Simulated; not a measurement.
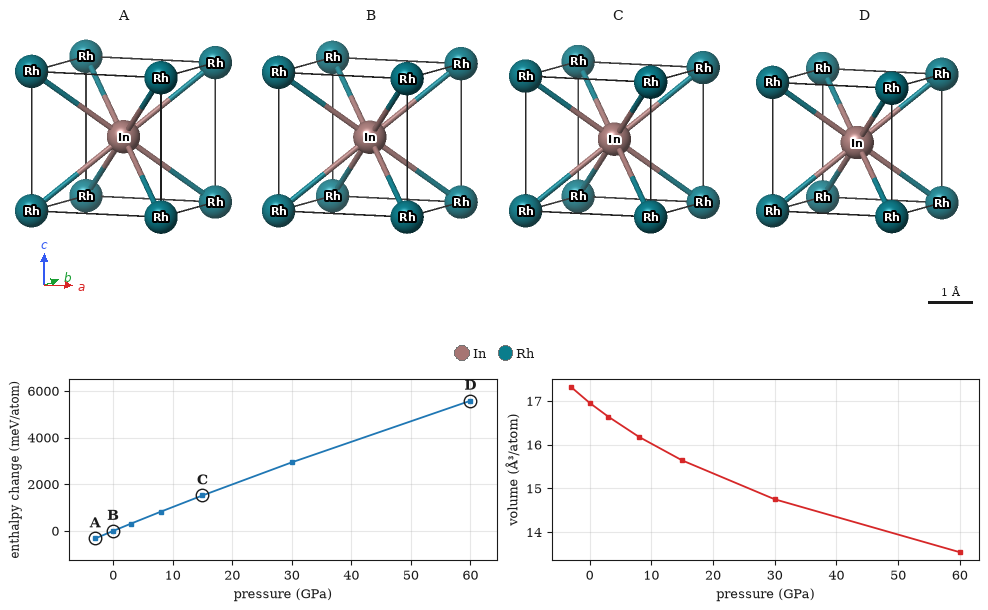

Members of a series of calculations on a crystal of InRh (set up in Pm-3m), marked on the first curve. Style: ball-and-stick. Shown: the cell of the calculation, slightly off an axis.

The calculation used DFT PBE, scalar-relativistic, plane waves, PAW. Set-up: plane-wave cutoff 420 eV; k-point mesh 14 × 14 × 14; occupations gaussian; smearing width 0.1 eV; no spin polarisation.

**How does the crystal respond to pressure?**

The structure is relaxed at several pressures. A (pressure −3.0 GPa): enthalpy change −321 meV/atom, volume 17.32 Å³ per atom. B (pressure 0.0 GPa): enthalpy change 0.0 meV/atom, volume 16.96 Å³ per atom. C (pressure 15.0 GPa): enthalpy change 1521 meV/atom, volume 15.64 Å³ per atom. D (pressure 60.0 GPa): enthalpy change 5582 meV/atom, volume 13.54 Å³ per atom. The rest compares A with D. The volume changes by −21.8 %, with a = b = c 3.260 → 3.003 Å (−7.9 %). Near-neighbour distances before and after: In–Rh 2.823 → 2.601 Å.

Time and hardware: 7 of the runs behind this (inputs of 2 atoms) took 15 to 29 s of wall time each (median 16 s), on one thread of Arm Neoverse V2 (where recorded). For example: PBE cell relaxation, 29 s. Some hosts were shared, and the program was a development build.
